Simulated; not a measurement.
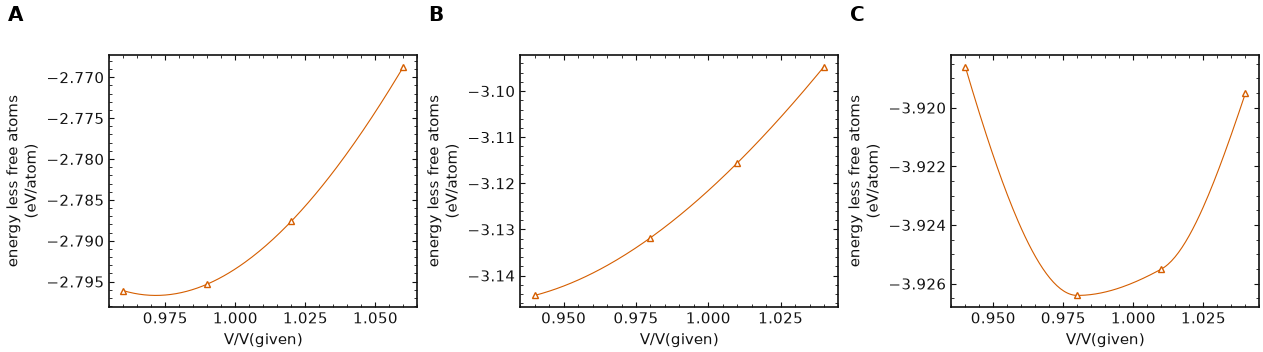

Each panel shows the energy less free atoms against V/V(given) for one of these solids: Be, P4_2/mnm (No. 136), 8.0 Å³/atom; CdCl₂, R-3m (No. 166), 24.9 Å³/atom; CuI, P6_3mc (No. 186), 28.5 Å³/atom.

Calculation: periodic Kohn-Sham DFT of a crystal at fixed atoms, scaled to the stated factor times the given cell; pressure positive in compression, energy less spherical unpolarised free atoms. Level: PBEsol.

Q: Which panel belongs to which solid?

A: A is CdCl₂ (energy less free atoms from −2.7961 eV/atom to −2.7687 eV/atom); B is CuI (energy less free atoms from −3.1443 eV/atom to −3.0947 eV/atom); C is Be (energy less free atoms from −3.9264 eV/atom to −3.9186 eV/atom).

For Be, limits of the calculation: the atomic fractions, and in a volume scan the shape, are frozen while scaling, which makes layered, chain and framework solids too stiff.

For CdCl₂, limits of the calculation: the atomic fractions, and in a volume scan the shape, are frozen while scaling, which makes layered, chain and framework solids too stiff.

For CuI, limits of the calculation: no spin-orbit coupling on heavy atoms; the volumes run don't bracket the minimum of the energy, so any equilibrium value is extrapolated; the atomic fractions, and in a volume scan the shape, are frozen while scaling, which makes layered, chain and framework solids too stiff.

Time and hardware: 12 timed runs behind this (inputs of 3 to 4 atoms) took 5.8 s to 4 min of wall time each (median 32 s), on one thread of Arm Neoverse V2 or Intel Xeon Platinum 8488C (Sapphire Rapids). Launch command of the longest: `dft run input.yaml --threads 1 --pin off --max-ram 6144MiB --backend cpu --events-out ev --progress --plain --runs-dir out`. The hosts were shared with other jobs. The program was a development build.
